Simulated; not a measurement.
## Si: 5 runs along one coordinate

System: Si (Cmm2, 8 atoms in the cell).
Method: DFT r2SCAN, scalar-relativistic, plane waves, PAW, no spin polarisation.

The 5 runs differ only in the geometry, by a shift of atoms along one path in a fixed cell. The shift s is measured from run 3: Si1 moves along the Cartesian direction (0.00, 1.00, 0.00). The structure derives from an entry of the Crystallography Open Database.

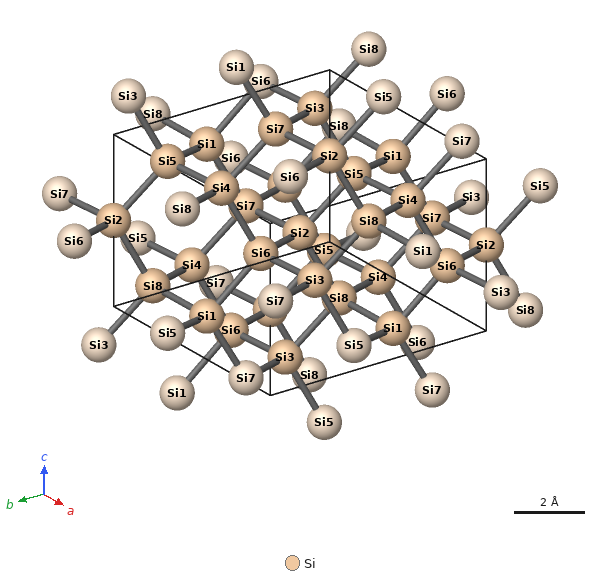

Figure 1. The structure of run 3 (ball-and-stick view of the cell 2 times as large as that of the calculation, set on its symmetry axes, seen at an oblique angle; neighbours outside the cell are drawn fainter; atoms are numbered from 1 in the order of the input). An atom can appear more than once, as a periodic image.

### Input of run 3
```yaml
crystal:
  lattice:
    - [5.4442106826, 0.0, 0.0]
    - [0.0, -5.4442106826, 0.0]
    - [0.0, 0.0, -5.4442106826]
  atoms:
    - { symbol: Si, position: [0.5, 0.9793358475, 1.0] }
    - { symbol: Si, position: [0.0, 0.5, 1.0] }
    - { symbol: Si, position: [0.0, 1.0, 0.5] }
    - { symbol: Si, position: [0.5, 0.5, 0.5] }
    - { symbol: Si, position: [0.75, 0.75, 0.75] }
    - { symbol: Si, position: [0.25, 0.25, 0.75] }
    - { symbol: Si, position: [0.25, 0.75, 0.25] }
    - { symbol: Si, position: [0.75, 0.25, 0.25] }
basis:
  ecutwfc: 500
kpoints:
  mp_grid: { grid: [6, 6, 6] }
hamiltonian:
  xc: r2scan
scf:
  occupations: { method: gaussian, width: 0.05 }
output:
  forces: true
  stress: true
  eigenvalues: true
```

Command:
```bash
dft run input.yaml --threads 1 --pin off --max-ram 2560MiB --backend cpu --events-out ev --progress --plain --runs-dir out
```

Run 2 differs from it as follows:
```diff
-    - { symbol: Si, position: [0.5, 0.9793358475, 1.0] }
+    - { symbol: Si, position: [0.5, 0.9896587397, 1.0] }
```

### Results, with one run withheld

```tsv
run	shift s of Si1 (Å)	free energy per atom, from the lowest run given (meV)	pressure (GPa)	gap on the mesh (eV)	force along the path (eV/Å)
1	−0.3375	32.69	0.51	0.38	3.062
2	−0.0562	?	?	?	?
3	0.0000	0.00	0.13	0.61	−1.569
4	0.1688	56.70	0.79	0.30	−3.755
5	0.2813	118.43	1.50	0.24	−4.988
```

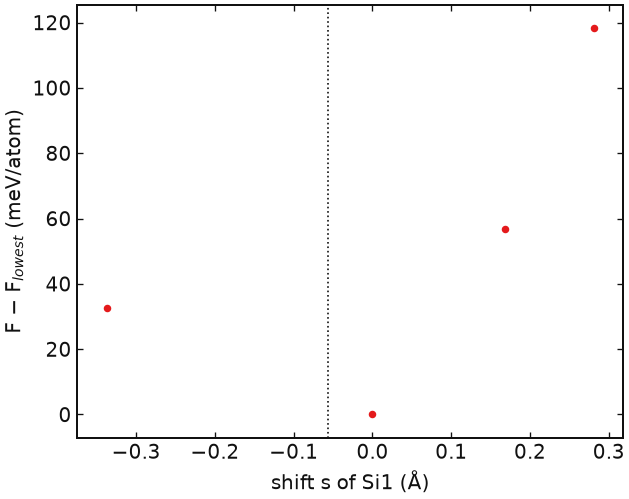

Figure 2. Free energy per atom of the runs given; the dotted line marks run 2.

Estimate the energy of run 2 from the others.

A quadratic polynomial in the coordinate, fitted to the 4 runs given, misses them by at most 0.95 meV per atom. With x = s − 0.0281, it reads F = 6.4611 + 233.1 x + 833.16 x² (meV per atom). At run 2 it gives −7.27 meV per atom, and the run itself gives −8.29. The slope of the fit gives a force −dF/ds of −0.741 eV/Å along the path (summed over the atoms that move), and the printed forces give −0.790 eV/Å. The fit has its minimum at s = −0.1118 Å. The gap on the mesh lies between 0.24 eV (run 5) and 0.69 eV (run 2); run 2 has 0.69 eV. These are gaps of this functional on this mesh, which can miss the band edges; they aren't the measured gap.

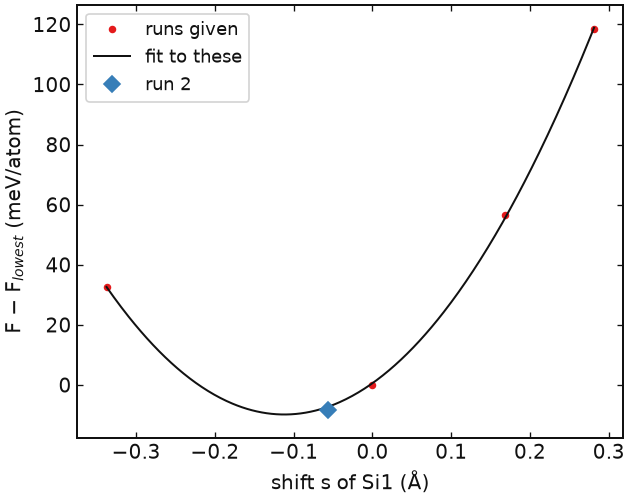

Figure 3. The fit and the withheld run.

### Output, shortened to warnings, some set-up lines, iterations and results (run 2)
```
Basis set: ecut = 500 eV, 4067 PW (Γ), exchange–correlation on 160×160×160 points (64 copies of the dense FFT grid, shifted against one another)
Symmetry: 4 space group operations
k-points: 52 of 216 (time reversal used)
Initial density: superposition of atomic densities (neutral atoms: chi_scale 0, normalization atom), corrected by the library's trained network
[...]
SCF iter   1: F=—  HF=-5112.450790 eV  |F-HF|=—  |Δ(HF+E_count)|=         —  Δρ=3.14e-3  dr2=1.24e-2  dr2_τ=4.87e-2  ethr=1.77e-3  ⟨swp⟩=7.6  Hψ=7237  notcnv=0
SCF iter   2: F=—  HF=-5112.511702 eV  |F-HF|=—  |Δ(HF+E_count)|=   6.09e-2  Δρ=2.13e-3  dr2=5.61e-3  dr2_τ=2.14e-5  ethr=3.88e-5  ⟨swp⟩=2.0  Hψ=2759  notcnv=0  defer=153
SCF iter   3: F=—  HF=-5112.510577 eV  |F-HF|=—  |Δ(HF+E_count)|=   1.12e-3  Δρ=3.83e-4  dr2=1.72e-4  dr2_τ=7.11e-6  ethr=1.75e-5  ⟨swp⟩=2.2  Hψ=1937  notcnv=0  defer=101
SCF iter   4: F=—  HF=-5112.510670 eV  |F-HF|=—  |Δ(HF+E_count)|=   9.26e-5  Δρ=6.32e-5  dr2=2.56e-6  dr2_τ=7.12e-8  ethr=5.38e-7  ⟨swp⟩=2.7  Hψ=2051  notcnv=0  defer=101
SCF iter   5: F=—  HF=-5112.510679 eV  |F-HF|=—  |Δ(HF+E_count)|=   8.62e-6  Δρ=1.32e-5  dr2=1.69e-7  dr2_τ=3.36e-9  ethr=8.01e-9  ⟨swp⟩=2.0  Hψ=1914  notcnv=0  defer=101
SCF iter   6: F=-5112.510679 eV  HF=-5112.510679 eV  |F-HF|=6.26e-9  |Δ(HF+E_count)|=   1.85e-7  Δρ=2.33e-6  dr2=6.75e-9  dr2_τ=1.56e-10  ethr=3.13e-10  ⟨swp⟩=8.6  Hψ=5411  …
SCF 1 converged in 6 iterations: F = -5112.510679 eV  dr2 = 6.75e-9
SCF converged after 6 iterations
Free energy (F): -5112.510679 eV
Harris-Foulkes:  -5112.510679 eV  (|F-HF|=6.26e-9)
Internal energy: -5112.510679 eV  (E = F + TS)
E sigma→0 (E₀):  -5112.510679 eV
Fermi energy:    6.492844 eV
--- Per-component energies (eV) ---
  E_band       = 25.649011
  E_kinetic    = 323.229402
  E_local      = -215.230611  (includes V_loc(G=0)·N_el)
  E_nonlocal   = 200.013807
  E_hartree    = 59.973929
  E_xc         = -412.042959
  E_vxc        = -397.943246  (∫ρ·V_xc dr)
  E_paw        = -4156.050417  (= ΣΔE_a)
  E_vpaw       = -19.939276  (= ΣTr[D̂ρ^β])
  E_aug_tail   = 0.000034  (compensation charges beyond the density's cutoff)
  E_vtau       = 15.570441  (kinetic-family band-sum trace: ∫τ·v_τ [+ j·A + Jᵃ·Aᵃ] dr)
  E_ewald      = -911.792399
  E_core_change = -0.611464  (= ΣΔE_core)
  E_smearing   = -0.000000  (= −TS)
  E_closure    = 0.000000  (closes the sum)
  Σ components = -5112.510679   (vs F -5112.510679, Δ=0.00e0)
--- Forces (eV/Å), atoms counted from 1 ---
  atom   1  Si     0.00000000    -0.78964809     0.00000000
  atom   2  Si    -0.00000000     0.05672512     0.00000000
  atom   3  Si    -0.00000000    -0.10303114     0.00000000
  atom   4  Si    -0.00000000     0.05672512     0.00000000
  atom   5  Si     0.14599319     0.19971796     0.14599319
  atom   6  Si     0.12694700     0.18989700    -0.12694700
  atom   7  Si    -0.14599319     0.19971796    -0.14599319
  atom   8  Si    -0.12694700     0.18989700     0.12694700
  max |Σ_I F_I| component: 9.46e-7 eV/Å
--- Stress (GPa, compression-positive) ---
        0.054222       0.000000       0.533320
        0.000000      -0.006018       0.000000
        0.533320       0.000000       0.054222
  P = ⅓ Tr σ = 0.0341 GPa (0.341 kbar)
```

Time and hardware: 5 timed runs behind this (r2SCAN single point; inputs of 8 atoms) took 28 to 32 s of wall time each (median 29 s), on one thread of Intel Xeon at 2.7 GHz. The hosts were shared, so the times are rough. The program was a development build.
